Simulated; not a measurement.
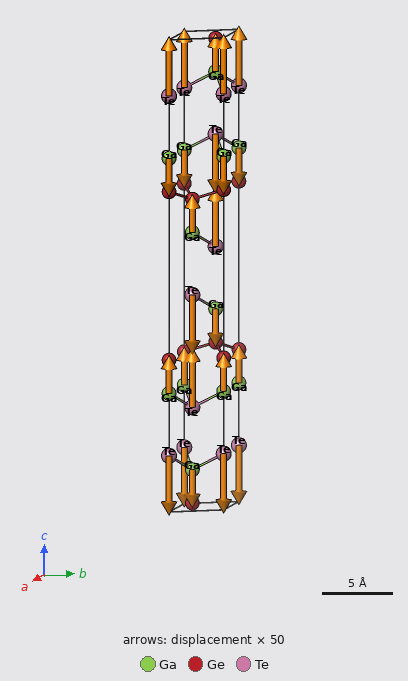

A relaxation of crystalline GaGeTe (built on the database structure type). The starting structure is drawn; orange arrows show the displacements (the part carried along by the change of the cell is left out), magnified 50 times.

A ball-and-stick model of the conventional cell (3 times the calculation's cell), seen slightly off an axis. Lengths and directions refer to the drawn axes.

The calculation used an electronic-structure code, DFT, r2SCAN+rVV10, plane waves, PAW. (plane-wave cutoff 500 eV; k-point mesh 6 × 6 × 6; occupations fermi dirac; smearing width 0.02 eV; no spin polarisation; cell and atoms relaxed; force threshold 0.005 eV/Å)

Which element moves most?

Answer. Tellurium: up to 0.088 Å, against 0.057 Å for gallium.

What happened in the run?

Answer. The largest moves relative to the cell, 0.088 Å, are those of Te atoms. By element the largest moves are Te 0.088 Å, Ga 0.057 Å, Ge 0.005 Å. Cell: a = b 4.076 → 4.054 Å (−0.5 %), c 34.531 → 35.004 Å (+1.4 %). Volume +0.3 %. Some distances before and after: Ga–Ge 2.443 → 2.425 Å, Ga–Te 2.674 → 2.657 Å, Ge–Ge 2.483 → 2.472 Å. The space group stays R-3m (No. 166). After 4 accepted moves (8 points after the start) the energy has fallen by 3.2 meV per atom. The largest force component goes from 0.24 to under 0.0001 eV/Å. Pressure: −0.78 GPa at the start and 0.00 GPa at the end. The line search rejected the trial steps at points 1, 4, 6 of the run, counted from 0. The SCF was repeated once at an unchanged geometry on a basis and grid sized afresh for the cell, which shifted the energy by less than 0.05 meV per atom at most.

Timing: the r2SCAN+rVV10 relaxation behind this (6 atoms in its input) needed 4.9 min on 4 threads of AMD EPYC (Zen 3), with a peak memory of 1.3 GiB. Command: `dft run input.yaml --threads 4 --pin off --max-ram 7372MiB --backend cpu --events-out ev --progress --plain --runs-dir out`. The host was shared with other jobs. The program was a development build.
